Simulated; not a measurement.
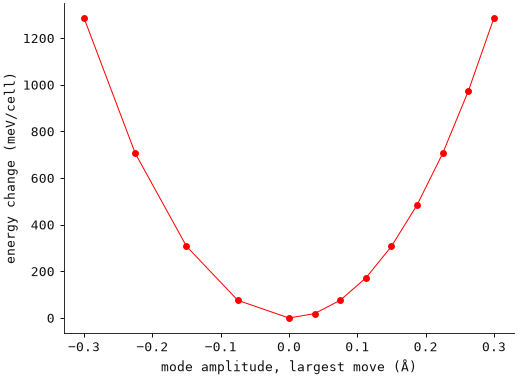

The plot gives the computed energy change against mode amplitude for TaSi₂, space group P6_222 (No. 180).

Starting cell:
```
CELL_PARAMETERS angstrom
4.76086 0.00000 0.00000
-2.38043 4.12303 0.00000
0.00000 0.00000 6.55578
ATOMIC_POSITIONS crystal
Ta 0.50000 0.00000 0.50000
Ta 0.50000 0.50000 0.83333
Ta 0.00000 0.50000 0.16667
Si 0.15927 0.31854 0.50000
Si 0.84073 0.15927 0.83333
Si 0.68146 0.84073 0.16667
Si 0.84073 0.68146 0.50000
Si 0.15927 0.84073 0.83333
Si 0.31854 0.15927 0.16667
```

Displacement pattern for amplitude 1 (x, y, z for each atom, in the order of the cell):
```json
{"atom": "Ta1", "x": "0.00", "y": "1.00", "z": "0.00"}
{"atom": "Ta2", "x": "0.87", "y": "-0.50", "z": "0.00"}
{"atom": "Ta3", "x": "-0.87", "y": "-0.50", "z": "0.00"}
{"atom": "Si4", "x": "0.00", "y": "0.76", "z": "0.00"}
{"atom": "Si5", "x": "0.66", "y": "-0.38", "z": "0.00"}
{"atom": "Si6", "x": "-0.66", "y": "-0.38", "z": "0.00"}
{"atom": "Si7", "x": "0.00", "y": "0.76", "z": "0.00"}
{"atom": "Si8", "x": "0.66", "y": "-0.38", "z": "0.00"}
{"atom": "Si9", "x": "-0.66", "y": "-0.38", "z": "0.00"}
```

How it was computed, with an electronic-structure code: a normal mode of the cell frozen into a crystal at growing amplitude, by plane-wave density functional theory with PAW datasets, free energies less that of the undisturbed cell; scalar-relativistic. Level: PBEsol, no spin polarisation.

- wave cutoff: 420 eV
- k mesh: 12×12×6
- occupations: Gaussian
- smearing width: 0.15 eV
- k shift: (0, 0, 0) (mesh steps)
- start: relaxed

The points at mode amplitude −0.225, −0.075, 0.15 and 0.3 follow from computed ones by symmetry.

Question: Is the given structure stable along this path?

Answer: Yes: the energy rises on both sides of the starting structure, which is therefore a minimum along this path.

Question: What does the calculation give for the harmonic force constant k (E = k x²/2 near the start)?

Answer: 26.9 eV/Å².

The computed values:

```tsv
mode amplitude, largest move (Å)	energy change (meV/cell)
-0.3000	1286.9
-0.2250	706.3
-0.1500	307.5
-0.0750	76.0
0.0000	0.0
0.0375	18.9
0.0750	76.0
0.1125	171.8
0.1500	307.5
0.1875	484.9
0.2250	706.3
0.2625	973.4
0.3000	1286.9
```

Time and hardware: 9 of the runs behind this (PBEsol single point; inputs of 9 atoms) took 9.9 to 16 s of wall time each (median 11 s), on 2 threads of Arm Neoverse V2 or Intel Xeon 6975P-C (Granite Rapids). Launch command: `dft run input.yaml --threads 2 --pin off --max-ram 5120MiB --backend cpu --events-out ev --progress --plain --runs-dir out`. The hosts were shared, so the times are rough. The program was a development build.
